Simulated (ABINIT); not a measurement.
# Sn (Immm) in ABINIT: notebook

One crystal, Sn, is run at these levels: PBEsol; tasks: single point.

Program: ABINIT 10.8.3 (patched build). These are calculated values, not measurements. Logs are shortened: lines on timing, memory, paths and dates and some standing lists are left out, and cuts for length are marked. The log counts tension as positive stress, the text compression.

**1. The cell of the first run**

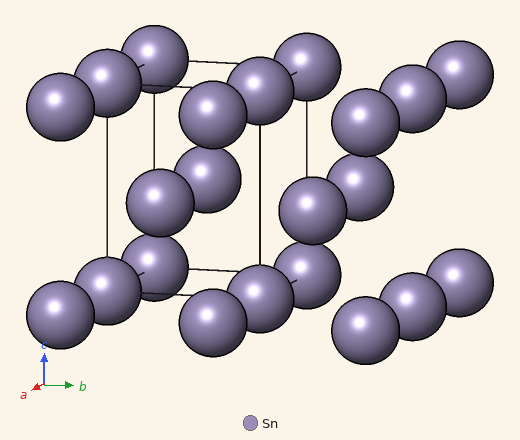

The structure, seen slightly off an axis (tin purple).

This isn't the form of Sn at room conditions, which is tetragonal (white tin).

**2. Single point, PBEsol, 28.67 Å³/atom (shear strain of 0 %)**

Contents of run.abi:

```
# Pseudopotentials
pp_dirpath "./"
pseudos "Sn.GGA_PBE-JTH.xml"

# Structure
acell 3*1.0
rprim
    -3.2626858535     3.3552975514     4.4188259657
     3.2626858535    -3.3552975514     4.4188259657
     3.2626858535     3.3552975514    -4.4188259657
ntypat 1
znucl 50
natom 1
typat 1
xcart
     0.0000000000     0.0000000000     0.0000000000
chkprim 0
chksymtnons 0
tolsym 1.0e-6

# Plane-wave basis
ecut 22.0
pawecutdg 44.0
pawxcdev 0

# k points
kptopt 1
ngkpt 11 11 11
nshiftk 1
shiftk 0.0 0.0 0.0

# Exchange and correlation
ixc -116133

# Bands and occupations
nband 11
occopt 3
tsmear 0.00183747

# SCF cycle
nstep 100
tolvrs 1.0e-9

# Output
iomode 3
prtwf 0
prteig 0
prtebands 0
enunit 2
prtden 1
prtvha 1
prtvclmb 1
prtpot 1
```

Potentials or basis: JTH PAW PBE v2.0.

Started as:

```console
$ abinit run.abi > log 2>&1
```

run.abo:

```text
.Version 10.8.3 of ABINIT
 Symmetries : space group Im m m (# 71); Bravais oI (body-center ortho.)
================================================================================
 Values of the parameters that define the memory need of the present run
     intxc =       0    ionmov =       0      iscf =      17    lmnmax =      18
     lnmax =       6     mgfft =      30  mpssoang =       3    mqgrid =    3001
     natom =       1  nloc_mem =       2    nspden =       1   nspinor =       1
    nsppol =       1      nsym =       8    n1xccc =       1    ntypat =       1
    occopt =       3   xclevel =       2
       mpw =         967          nfft =       27000          nkpt =         216
 PAW method is used; the additional fine FFT grid is defined by:
   mgfftf=        40    nfftf =     64000
================================================================================
================================================================================

--------------------------------------------------------------------------------
------------- Echo of variables that govern the present computation ------------
--------------------------------------------------------------------------------
 -outvars: echo values of preprocessed input variables --------
            acell      1.0000000000E+00  1.0000000000E+00  1.0000000000E+00 Bohr
              amu      1.18710000E+02
          chkprim           0
      chksymtnons           0
             ecut      2.20000000E+01 Hartree
           enunit           2
                       outvar_i_n : Printing only first  50 k-points.
              ixc     -116133
                       outvar_i_n : Printing only first  50 k-points.
         kptrlatt       11    0    0      0   11    0      0    0   11
          kptrlen      7.08020394E+01
            natom           1
            nband          11
            ngfft          30      30      30
          ngfftdg          40      40      40
             nkpt         216
            nstep         100
             nsym           8
           ntypat           1
                       prtocc : prtvol=0, do not print more k-points.
           occopt           3
        pawecutdg      4.40000000E+01 Hartree
         pawxcdev           0
        prtebands           0
           prteig           0
           prtpot           1
         prtvclmb           1
           prtvha           1
            prtwf           0
            rprim     -3.2626858535E+00  3.3552975514E+00  4.4188259657E+00
                       3.2626858535E+00 -3.3552975514E+00  4.4188259657E+00
                       3.2626858535E+00  3.3552975514E+00 -4.4188259657E+00
          spgroup          71
           tolsym      1.00000000E-06
           tolvrs      1.00000000E-09
           tsmear      1.83747000E-03 Hartree
            typat      1
           useylm           1
                       outvars : Printing only first  50 k-points.
            znucl       50.00000

[... 108 lines left out ...]
 ----iterations are completed or convergence reached----

 Mean square residual over all n,k,spin=   67.176E-08; max=  25.493E-05
 reduced coordinates (array xred) for    1 atoms
       0.000000000000      0.000000000000      0.000000000000
 rms dE/dt=  0.0000E+00; max dE/dt=  0.0000E+00; dE/dt below (all hartree)
    1       0.000000000000      0.000000000000      0.000000000000

 cartesian coordinates (angstrom) at end:
    1      0.00000000000000     0.00000000000000     0.00000000000000

 cartesian forces (hartree/bohr) at end:
    1     -0.00000000000000    -0.00000000000000    -0.00000000000000
 frms,max,avg= 0.0000000E+00 0.0000000E+00   0.000E+00  0.000E+00  0.000E+00 h/b

 cartesian forces (eV/Angstrom) at end:
    1     -0.00000000000000    -0.00000000000000    -0.00000000000000
 frms,max,avg= 0.0000000E+00 0.0000000E+00   0.000E+00  0.000E+00  0.000E+00 e/A
 length scales=  1.000000000000  1.000000000000  1.000000000000 bohr
              =  0.529177210544  0.529177210544  0.529177210544 angstroms
 Fermi (or HOMO) energy (hartree) =   0.21619   Average Vxc (hartree)=  -0.37368
 Eigenvalues (hartree) for nkpt= 216  k points:
 kpt#   1, nband= 11, wtk=  0.00075, kpt=  0.0000  0.0000  0.0000 (reduced coord)
  -0.57187   -0.57131   -0.57063   -0.56956   -0.56823   -0.17983    0.47378    0.47916
   0.49386    0.60897    0.62498
      occupation numbers for kpt#   1
   2.00000    2.00000    2.00000    2.00000    2.00000    2.00000    0.00000    0.00000
   0.00000    0.00000    0.00000
 prteigrs : prtvol=0 or 1, do not print more k-points.

 Fermi (or HOMO) energy (eV) =   5.88290   Average Vxc (eV)= -10.16825
 Eigenvalues (   eV  ) for nkpt= 216  k points:
 kpt#   1, nband= 11, wtk=  0.00075, kpt=  0.0000  0.0000  0.0000 (reduced coord)
 -15.56147  -15.54611  -15.52755  -15.49850  -15.46235   -4.89337   12.89216   13.03864
  13.43868   16.57079   17.00652
 prteigrs : prtvol=0 or 1, do not print more k-points.

--- !EnergyTerms
iteration_state     : {dtset: 1, }
comment             : Components of total free energy in Hartree
kinetic             :  1.16854272424765E+01
hartree             :  2.43541027553108E+01
xc                  : -6.79971687672843E+00
Ewald energy        : -4.89324109239566E+01
psp_core            :  1.86100697013537E+00
local_psp           : -6.74602272285523E+01
PAW spherical_terms :  1.55800338853588E+01
internal            : -6.97117841759558E+01
'-kT*entropy'       : -1.28287891139385E-04
total_energy        : -6.97119124638470E+01
total_energy_eV     : -1.89695777599976E+03
...

--- !EnergyTermsDC
iteration_state     : {dtset: 1, }
comment             : '"Double-counting" decomposition of free energy'
band_energy         : -5.48862007706015E+00
Ewald energy        : -4.89324109239566E+01
psp_core            :  1.86100697013537E+00
xc_dc               : -2.66075856689838E+01
PAW spherical_terms :  9.45583804534116E+00
internal            : -6.97117716545240E+01
'-kT*entropy'       : -1.28287891139385E-04
total_energy_dc     : -6.97118999424151E+01
total_energy_dc_eV  : -1.89695743527424E+03
...

--- !EnergyTermsWithPAWCore
iteration_state     : {dtset: 1, }
comment             : 'Components of total free energy, including PAW core contributions'
Total energy        : -6.17461218938078E+03
Total energy DC     : -6.17461217685935E+03
Total energy (eV)   : -1.68019757204383E+05
Total energy DC (eV): -1.68019756863657E+05
...

 Cartesian components of stress tensor (hartree/bohr^3)
  sigma(1 1)=  1.00072800E-04  sigma(3 2)=  0.00000000E+00
  sigma(2 2)=  1.54818902E-04  sigma(3 1)=  0.00000000E+00
  sigma(3 3)=  1.07466486E-04  sigma(2 1)=  0.00000000E+00

-Cartesian components of stress tensor (GPa)         [Pressure= -3.5536E+00 GPa]
- sigma(1 1)=  2.94424342E+00  sigma(3 2)=  0.00000000E+00
- sigma(2 2)=  4.55492934E+00  sigma(3 1)=  0.00000000E+00
- sigma(3 3)=  3.16177318E+00  sigma(2 1)=  0.00000000E+00

== END DATASET(S) ==============================================================
================================================================================

 -outvars: echo values of variables after computation  --------
            acell      1.0000000000E+00  1.0000000000E+00  1.0000000000E+00 Bohr
           etotal     -6.9711899942E+01
            fcart     -0.0000000000E+00 -0.0000000000E+00 -0.0000000000E+00
            rprim     -3.2626858535E+00  3.3552975514E+00  4.4188259657E+00
                       3.2626858535E+00 -3.3552975514E+00  4.4188259657E+00
                       3.2626858535E+00  3.3552975514E+00 -4.4188259657E+00
           strten      1.0007279988E-04  1.5481890158E-04  1.0746648591E-04
                       0.0000000000E+00  0.0000000000E+00  0.0000000000E+00
 Calculation completed.
```

It took 27 s on 1 thread of AMD EPYC 9R45 (Zen 5), shared host; peak memory 0.18 GiB.

What came out:

```yaml
Free_energy: -1896.9574 eV
Pressure: -3.6 GPa
Band_gap_on_the_k_mesh: none (metal or under the smearing width)
Valence_electrons_inside_the_program's_atomic_spheres: Sn 11.83 (radii [1.3287] Å)
```

Caveat: the PAW data sets were made with another functional, which shifts forces and pressure a little.

**3. Single point, PBEsol, 28.67 Å³/atom (shear strain of -2 %)**

run.abi: that of step 2 with these lines changed.

```diff
@@ -7,5 +7,5 @@
 rprim
-    -3.2626858535     3.3552975514     4.4188259657
-     3.2626858535    -3.3552975514     4.4188259657
-     3.2626858535     3.3552975514    -4.4188259657
+    -3.2962388290     3.3879244099     4.4188259657
+     3.2962388290    -3.3879244099     4.4188259657
+     3.2291328780     3.3226706929    -4.4188259657
 ntypat 1
```

Potentials or basis: JTH PAW PBE v2.0.

Started as:

```console
$ abinit run.abi > log 2>&1
```

Wall time 45 s (1 thread of AMD EPYC 9R45 (Zen 5), shared host); peak memory 0.25 GiB.

It converged, with:

```
Free energy                                           : -1896.9572 eV
Pressure                                              : -3.5 GPa
Band gap on the k mesh                                : none (metal or under the smearing width)
Valence electrons inside the program's atomic spheres : Sn 11.82 (radii [1.3287] Å)
```

Caveat: the PAW data sets were made with another functional, which shifts forces and pressure a little.
